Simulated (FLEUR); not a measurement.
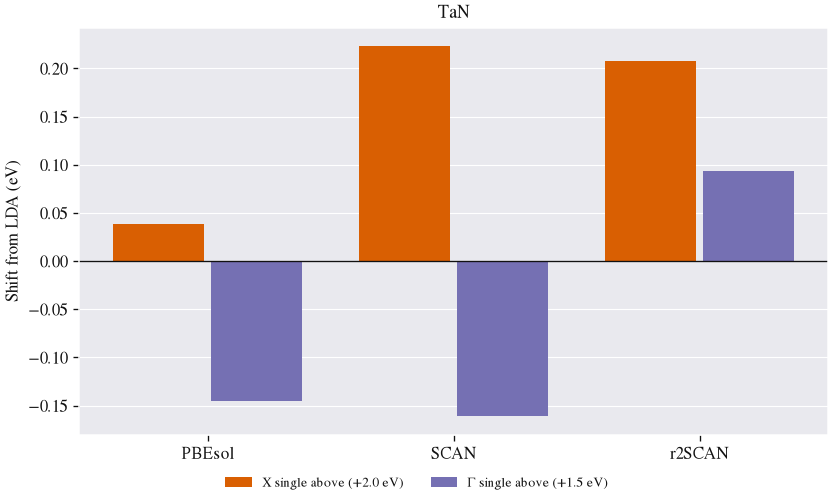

Levels near the Fermi level of rocksalt TaN, space group Fm-3m (No. 225), 2 atoms in the primitive cell (cubic a = 4.423 Å), a metal, by four methods on one cell, as shifts from LDA. Each level is counted from the Fermi level of its run and named by k point, degeneracy (spin aside) and side; the legend gives its LDA energy.

**Which method departs most from LDA, and how?**

SCAN: it moves X single above by +0.22 eV and Γ single above by −0.16 eV.

| method | X single above (eV) | Γ single above (eV) |
| --- | --- | --- |
| LDA | 1.98 | 1.50 |
| PBEsol | 2.02 | 1.36 |
| SCAN | 2.20 | 1.34 |
| r2SCAN | 2.19 | 1.60 |

Settings. LDA: all-electron, 10×10×10 k mesh, Fermi-Dirac smearing of 0.05 eV (FLEUR MaX-R8.1 (later development tree)). PBEsol: all-electron, 10×10×10 k mesh, Fermi-Dirac smearing of 0.05 eV (FLEUR MaX-R8.1 (later development tree)). SCAN: all-electron, 10×10×10 k mesh, Fermi-Dirac smearing of 0.05 eV (FLEUR MaX-R8.1 (later development tree)). r2SCAN: all-electron, 10×10×10 k mesh, Fermi-Dirac smearing of 0.05 eV (FLEUR MaX-R8.1 (later development tree)). No run carries moments or holds spin-orbit coupling.

Spin-orbit coupling is left out, which matters for Ta. The k mesh is thin for a metal, so its Fermi level is uncertain. The usual form of TaN is the ε phase (P-62m). SCAN and r2SCAN: the meta-GGA is that of a development version, with a GGA for the radial functions and cores and without core tails. The Fermi levels are those of this mesh and smearing.

Wall times with 2 atoms in the input: LDA band structure, 39 s; SCAN band structure, 57 s; r2SCAN band structure, 82 s; PBEsol single point, 3.1 min. They ran on one thread of various AMD EPYC and Arm Neoverse processors. Launch command of the longest: `inpgen -f crystal.txt -profile fastHighL; fleur_MPI`. This isn't a like-for-like benchmark. The hosts were shared with other jobs, which can slow a run.
